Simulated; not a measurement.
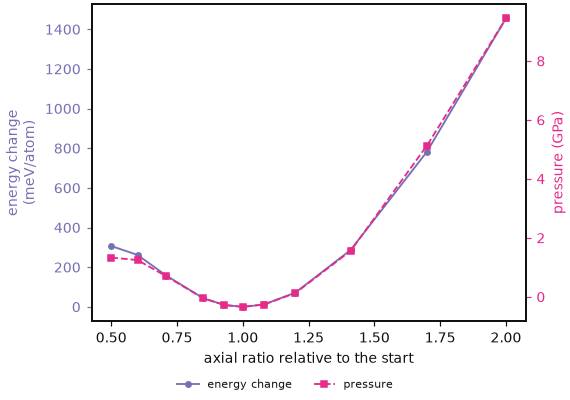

Caption: Energy change and pressure against relative axial ratio for LiCl, space group Fm-3m (No. 225).

The energy change is 307 meV/atom at relative axial ratio 0.50 and 1455 meV/atom at 2.00; the lowest computed point is at relative axial ratio 1.00 (0 meV/atom), in a single well. The pressure goes from 1.333 GPa at relative axial ratio 0.50 to 9.442 GPa at 2.00, not monotonically, with a low of −0.339 GPa at 1.00, and changes sign near 0.84 and 1.16.

Method: deformation of a crystal at fixed volume, lengths along the axis scaled against those across it, fractional coordinates fixed, by plane-wave density functional theory with PAW datasets, free energies less that of the undisturbed cell, pressure positive in compression; scalar-relativistic. Level: r2SCAN, no spin polarisation.

wave cutoff 500 eV; k mesh 8×8×8; occupations Gaussian; smearing width 0.05 eV; k shift (0, 0, 0) (mesh steps); start as given; path trigonal; axis direction (0.5774, 0.5774, 0.5774) (Cartesian unit vector).

The given structure:
```yaml
crystal:
  lattice:
    - [0.00000, 2.56476, 2.56476]
    - [2.56476, 0.00000, 2.56476]
    - [2.56476, 2.56476, 0.00000]
  atoms:
    - { symbol: Li, position: [0.00000, 0.00000, 0.00000] }
    - { symbol: Cl, position: [0.50000, 0.50000, 0.50000] }
```

Keep in mind: gap closes along the scan on a mesh chosen for the insulator; reference crystal is not relaxed.

Run times: 11 of the runs behind this (r2SCAN single point; inputs of 2 atoms) needed 1.1 to 2.9 s of wall time each (median 2 s), on one thread of Arm Neoverse V1 or virtual AMD Turin (Zen 5). Launch command: `dft run input.yaml --threads 1 --pin off --max-ram 2560MiB --backend cpu --events-out ev --progress --plain --runs-dir out`. The hosts were shared, and the program was a development build.
